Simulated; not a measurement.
# Cr₃Ga: what the electrons do

Space group Pm-3n; the calculation finds a residual pressure of about −8 GPa at this fixed cell; spin-polarised.

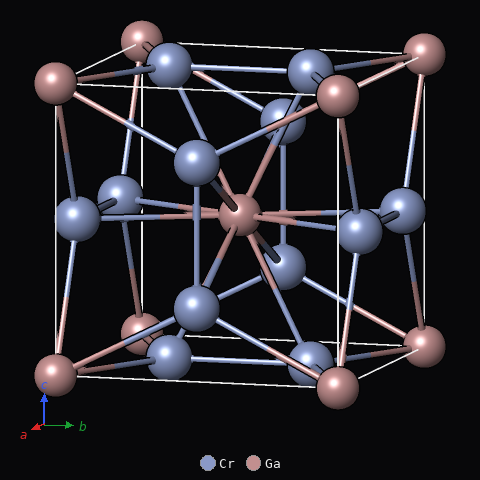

The conventional cell.

The calculation's input:

```
crystal:
  lattice:
    - [4.652, 0.0, 0.0]
    - [0.0, 4.652, 0.0]
    - [0.0, 0.0, 4.652]
  atoms:
    - { symbol: Cr, position: [0.25, 0.0, 0.5], spin: 3.0 }
    - { symbol: Cr, position: [0.5, 0.75, 0.0], spin: 3.0 }
    - { symbol: Cr, position: [0.75, 0.0, 0.5], spin: 3.0 }
    - { symbol: Cr, position: [0.5, 0.25, 0.0], spin: 3.0 }
    - { symbol: Cr, position: [0.0, 0.5, 0.75], spin: 3.0 }
    - { symbol: Cr, position: [0.0, 0.5, 0.25], spin: 3.0 }
    - { symbol: Ga, position: [0.0, 0.0, 0.0] }
    - { symbol: Ga, position: [0.5, 0.5, 0.5] }
magnetization:
  spin_polarized: true
basis:
  ecutwfc: 420
  fft_grid_basis: typed
kpoints:
  mp_grid: { grid: [8, 8, 8] }
hamiltonian:
  xc: pbe
  pseudopotentials: { kind: paw }
scf:
  occupations: { method: gaussian, width: 0.05 }
output:
  forces: true
  stress: true
  eigenvalues: true
  bader: true
  write_density: true
  volumetric_format: npy
  populations: true
  elf: true
```

Command:

```sh
dft run input.yaml --threads 2 --pin off --max-ram 4096MiB --backend cpu --events-out ev --progress --plain --runs-dir out
```

The picture shows the conventional cell (a = 4.65 Å, b = 4.65 Å, c = 4.65 Å, α = 90.00°, β = 90.00°, γ = 90.00°).

Method: DFT PBE, scalar-relativistic, plane waves, PAW.

Core electrons are frozen (PAW), so the maps are meaningful between the atoms, not at the nuclei.

### 1. Bonding charge

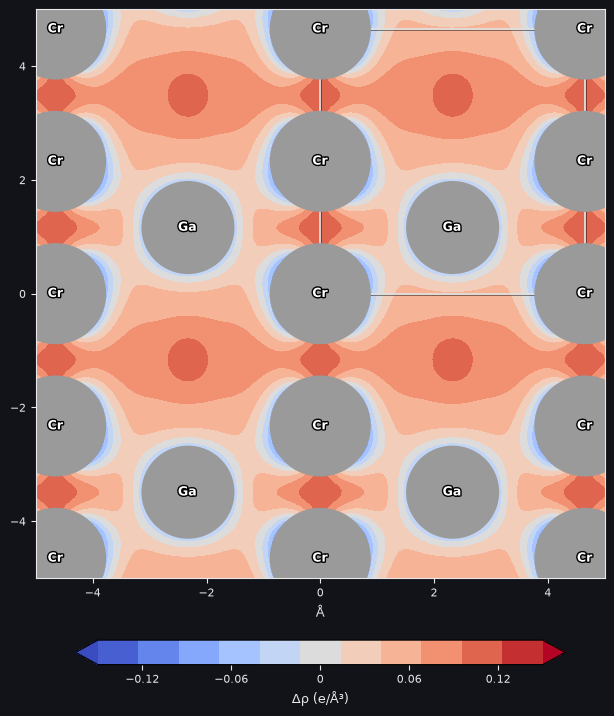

*Deformation density (self-consistent density less superposed neutral spherical atoms): a map on the (001) plane of the conventional cell, with grey discs over the atomic cores. Cores are masked to 0.9 Å (Cr) and 0.8 Å (Ga).*

Describe the bonding charge.

Cr–Cr (2.33 Å): Δρ is +0.12 e/Å³ at the midpoint, where it peaks: a build-up of bond charge.
- Cr–Ga (2.60 Å): Δρ is +0.03 e/Å³ at the midpoint.
- Over the whole cell, outside the masked cores, the largest gain, 0.12 e/Å³, lies 1.2 Å from a chromium nucleus, and the largest loss lies at the edge of the masked core of Cr.
- In all about 0.36 e an atom is rearranged against the free atoms.
- Bader charges: Cr +0.17 and Ga −0.52 e. Among metals such charges hang on how the charge between the atoms is shared out.

### 2. States by energy

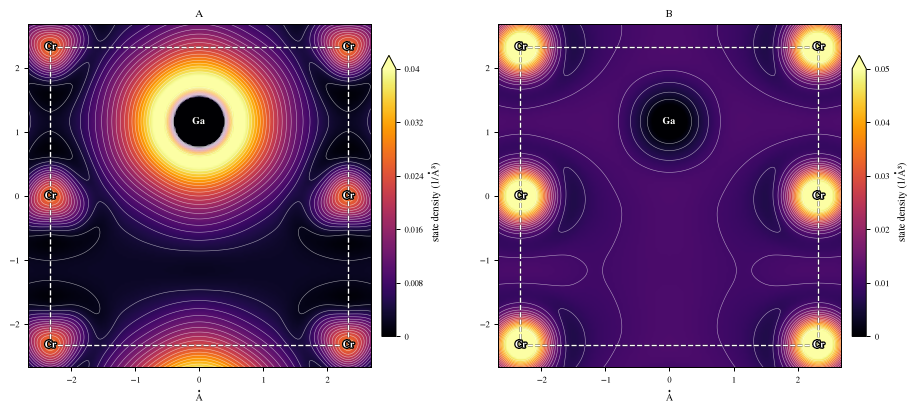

Cr₃Ga: densities of the states in two energy windows, on the (010) plane of the conventional cell.

Match the panels to the energy ranges (zero at the Fermi level): −9.8 to −6.7 eV and −5.5 to −3.6 eV.

Panel A: −9.8 to −6.7 eV, a separate group of bands, mainly Ga 4s (50 %), Cr 4s (30 %) and Cr 3d (15 %).
Panel B: −5.5 to −3.6 eV, the lower third of the occupied valence band, mainly Cr 3d (40 %), Ga 4p (35 %) and Cr 4s (15 %).
The characters are Löwdin shares on a minimal set of atomic orbitals. At the bottom of an sp band the diffuse p orbitals of such a set take a share of s-like charge between the atoms, so the p share there is overstated.

### 3. Moving an atom

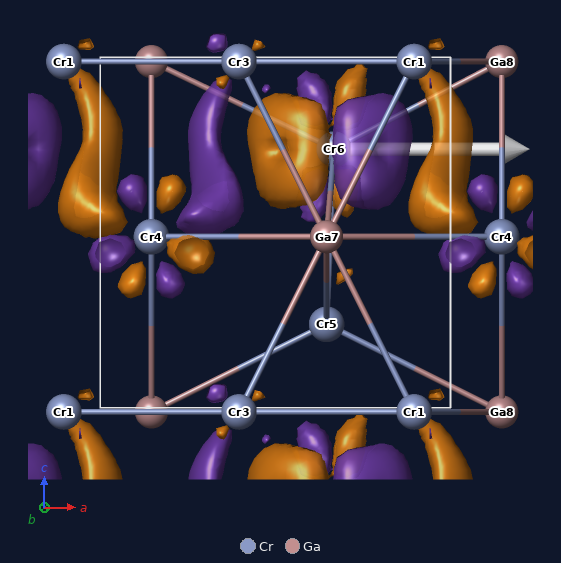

Cr6 was moved by 0.10 Å along [1 0 0] in the axes of the cell drawn (arrow, not to scale). Change of the density less the rigid motion of the neutral atom's own density: orange surfaces at +0.008 and purple ones at −0.008 e/Å³, in the cell of the calculation (origin moved) seen along the b axis.

How do the electrons respond beyond following the atom?

About 0.15 e is rearranged in the cell. Outside the cores the largest gain lies at the edge of the masked core of Cr, and the largest loss lies there too, on other sides.

What restoring force does the calculation give for this move?

The force on it changes by 1.01 eV/Å along the move, against it: a stiffness of about 10 eV/Å² for this sublattice shift.

Run times: 110 s (base cell), 100 s (state densities) and 12 min (moved atom), on 2 threads of Arm Neoverse N1, on a shared host.
